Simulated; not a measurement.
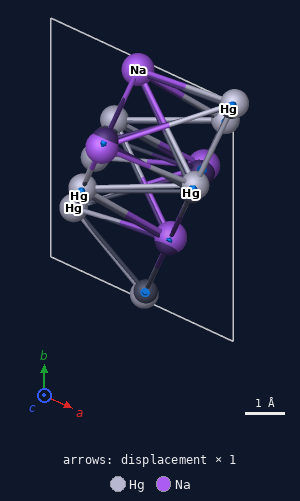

A relaxation of a slab of composition NaHg2 (cut from the P6/mmm phase). The starting structure is drawn faded, the final one solid; blue arrows show the displacements, at their true length.

A ball-and-stick model of the cell of the calculation, outlined in the plane, without the vacuum, seen along the c axis.

The slab is the (1 0 1) face of NaHg2.

Method: DFT PBE, scalar-relativistic, plane waves, PAW. (plane-wave cutoff 420 eV; k-point mesh 8 × 6 × 1; occupations gaussian; smearing width 0.1 eV; no spin polarisation; dipole correction; atoms relaxed in a fixed cell; force threshold 0.02 eV/Å; at most 60 steps)

### What did the optimiser do to the structure, and how much energy did it gain?

The atom that moves furthest relative to the layer's centre is a Hg atom (0.63 Å at 71° to the normal (−c side)). Largest moves by element: Hg 0.63 Å, Na 0.28 Å. The lattice vectors keep their values. Among the contacts that change: Hg–Hg 2.992 → 3.404 Å, Hg–Na 3.420 → 3.114 Å, Hg–Na 3.420 → 3.682 Å, Hg–Na 3.420 → 3.650 Å. Bond angles that change, for instance: Na–Hg–Na 128.1° → 119.5°, Hg–Hg–Na 151.0° → 142.5°, Na–Hg–Na 98.5° → 91.3°. The energy falls by 0.131 eV per cell of the calculation in 5 geometry steps. The largest force component goes from 0.2 to 0.0085 eV/Å.

The PBE relaxation behind this (12 atoms in its input) took 4.7 min on 4 threads of Intel Xeon Platinum 8375C (Ice Lake), with a peak memory of 2.9 GiB. Command: `dft run input.yaml --threads 4 --pin off --max-ram 10240MiB --backend cpu --events-out ev --progress --plain --runs-dir out`. The host was shared with other jobs. The program was a development build.
